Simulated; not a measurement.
**Li2CoCl4: density, localisation and related maps**

The calculation's input:

```
crystal:
  lattice:
    - [3.619222, -4.915568, 0.0]
    - [3.619222, 4.915568, 0.0]
    - [0.0, 0.0, 3.58948]
  atoms:
    - { symbol: Li, position: [0.5, 0.0, 0.5], spin: 0.0 }
    - { symbol: Li, position: [0.0, 0.5, 0.5], spin: 0.0 }
    - { symbol: Co, position: [0.0, 0.0, 0.0], spin: 2.5 }
    - { symbol: Cl, position: [0.7713, 0.7712999999999999, 0.5], spin: 0.0 }
    - { symbol: Cl, position: [0.76647, 0.23353000000000002, 0.0], spin: 0.0 }
    - { symbol: Cl, position: [0.2287, 0.22870000000000001, 0.5], spin: 0.0 }
    - { symbol: Cl, position: [0.23353000000000002, 0.76647, 0.0], spin: 0.0 }
basis:
  ecutwfc: 450.0
kpoints:
  mp_grid:
    grid: [5, 5, 8]
    shift: [0.0, 0.0, 0.0]
hamiltonian:
  xc: lda
  pseudopotentials:
    kind: paw
magnetization:
  spin_polarized: true
scf:
  occupations:
    method: fermi_dirac
relax:
  f_tol: 0.02
  max_steps: 100
  cell:
    stress_tol: 0.05
output:
  write_density: true
  write_potential: true
  volumetric_format: npy
  elf: true
```

Launched as:

```sh
python vcrelax.py
```

Below, planes, directions and counts refer to the conventional cell (a = 7.01 Å, b = 9.87 Å, c = 3.43 Å, α = 90.00°, β = 90.00°, γ = 90.00°).

The fields are those of the run's last geometry, not of the input's.

Space group Cmmm; a cell that goes back to a database of computed crystals (as listed there, or changed since), not necessarily the ambient phase; spin-polarised.

The calculation used an electronic-structure code, DFT LDA, plane waves, PAW.

In a PAW calculation such maps are meaningful between the atoms, not at the nuclei.

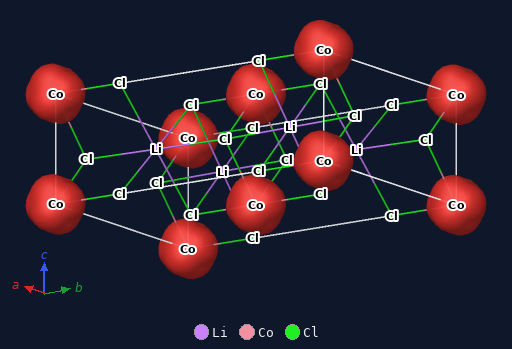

Figure 1. Isosurfaces of the spin density (up minus down) at +0.1 (red) and −0.1 e/Å³ (blue), seen at an oblique angle. Sticks mark near contacts.

Describe the spin distribution.

Answer. The largest spin moments sit on Co: +2.4 μB (×2) in one cell of 14 atoms, with smaller moments on other sites: Cl (up to +0.14 μB): parallel main moments, as the calculation's own cell holds one site of this kind. The cell of the calculation (7 atoms) carries 3.0 μB of net spin moment. Only one sign reaches the isovalue.

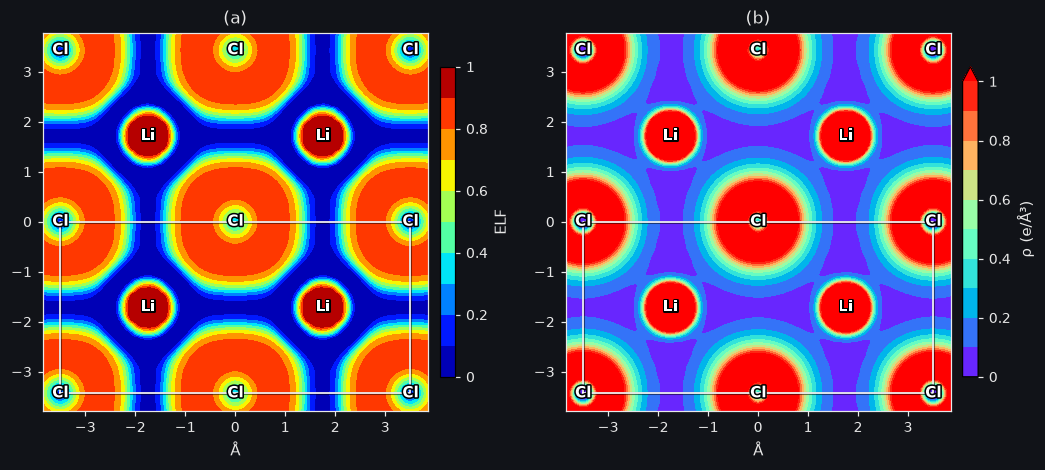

Figure 2. (a) electron localisation function; (b) valence charge density (pseudo) on the (010) plane of the conventional cell.

What does the map show?

Answer.
- The plane passes through Li and Cl nuclei.
- Li–Cl (2.45 Å): the density is about 0.27 e/Å³ at the midpoint; the ELF peaks at about 0.90 in the valence shell of Cl, 0.8 Å from its nucleus, and is about 0.75 at the midpoint.
- Between the atoms the lowest density in this plane is 0.06 e/Å³.

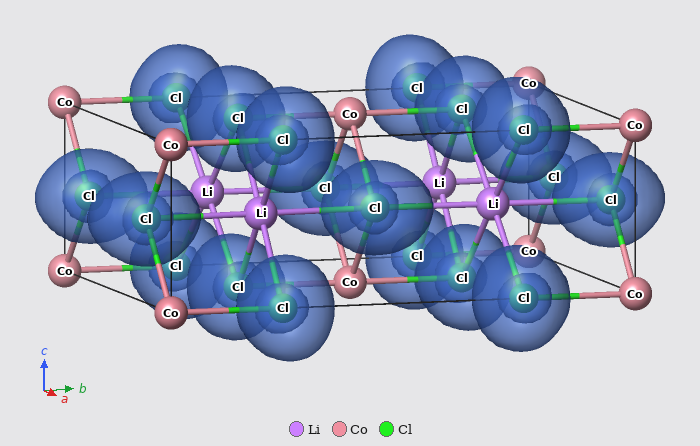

Figure 3. Isosurface of the electron localisation function at 0.8 (blue), seen slightly off an axis. Only the valence region is drawn (cores and ρ < 0.01 e/Å³ removed). Sticks mark near contacts.

Describe the localisation domains.

Answer. The surface consists of eight regions wrapped around Cl (the valence shell of each), counted in one cell of 14 atoms. Any copies at cell faces, edges or corners count once. Profiles from the grid: Co–Cl (2.37 Å): the ELF peaks at about 0.85 in the valence shell of Cl, 0.7 Å from its nucleus, and is about 0.40 at the midpoint.

Does the calculation give a band gap?

Answer. It has no gap at the Fermi level in this calculation; for some compounds with open d or f shells that is a failure of the functional, or of the magnetic order tried, and not a property.

The run behind this (7 atoms in its input) needed 4.3 min of wall time on one thread of Arm Neoverse V1. The host was shared, so the time is rough. The program was a development build.
